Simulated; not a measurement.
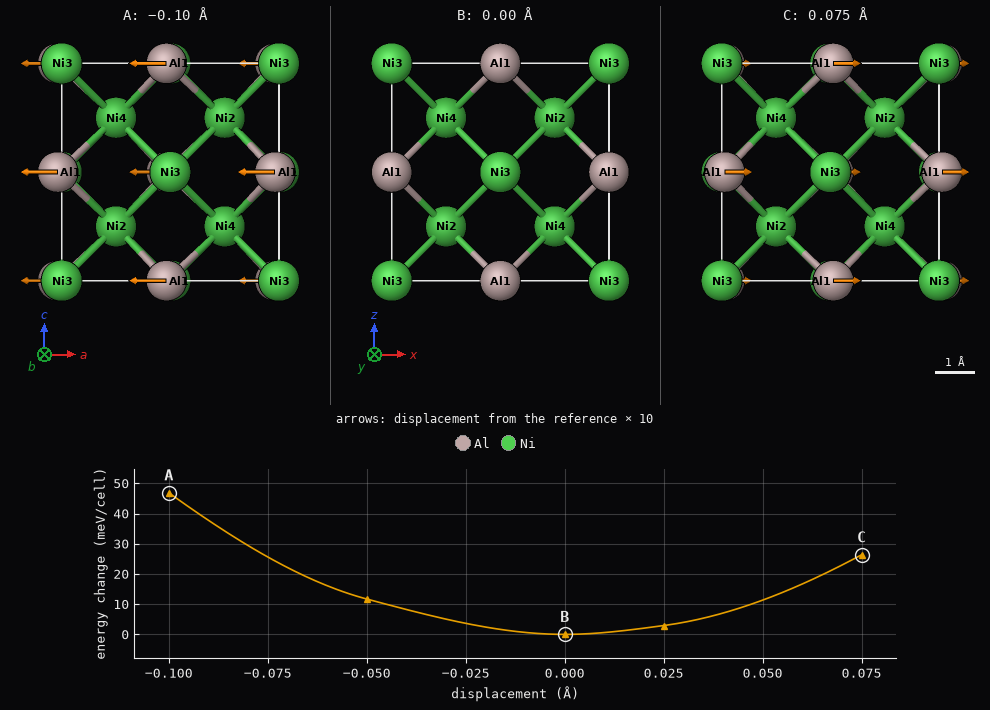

Energy scan for solid AlNi3 (Fm-3m), in which the whole Al sublattice is shifted rigidly, along Cartesian [1 0 0], all else fixed. The lettered frames are marked on the plot. A ball-and-stick model of the conventional cell (4 times the calculation's cell), seen along the b axis. Orange arrows: displacements from the reference. Lengths and directions refer to the drawn axes.

These are results of an electronic-structure code, DFT r2SCAN, scalar-relativistic, plane waves, PAW, not measurements. Set-up: plane-wave cutoff 500 eV; k-point mesh 14 × 14 × 14; occupations gaussian; smearing width 0.15 eV; no spin polarisation. Energies (free energies at the smearing named) are counted from the relaxed crystal.

Question: Describe the profile.

Answer: The lowest computed point lies at the displacement 0.00 Å (0.0 meV/cell). At the ends of the scan the energy is 46.9 meV/cell (−0.10 Å) and 26.4 meV/cell (0.075 Å). A fit over the points gives a curvature at zero of about 9.4 eV/Å² per cell. At the highest point the shortest interatomic distance is 2.37 Å, against 2.43 Å in the reference. The distortion takes the space group from Fm-3m to I4mm.

Run times: 5 of the runs behind this (r2SCAN single point; inputs of 4 atoms) took 17 to 91 s of wall time each (median 72 s), on one thread of Arm Neoverse V2. Launch command: `dft run input.yaml --threads 1 --pin off --max-ram 2560MiB --backend cpu --events-out ev --progress --plain --runs-dir out`. The hosts were shared with other jobs. The program was a development build.
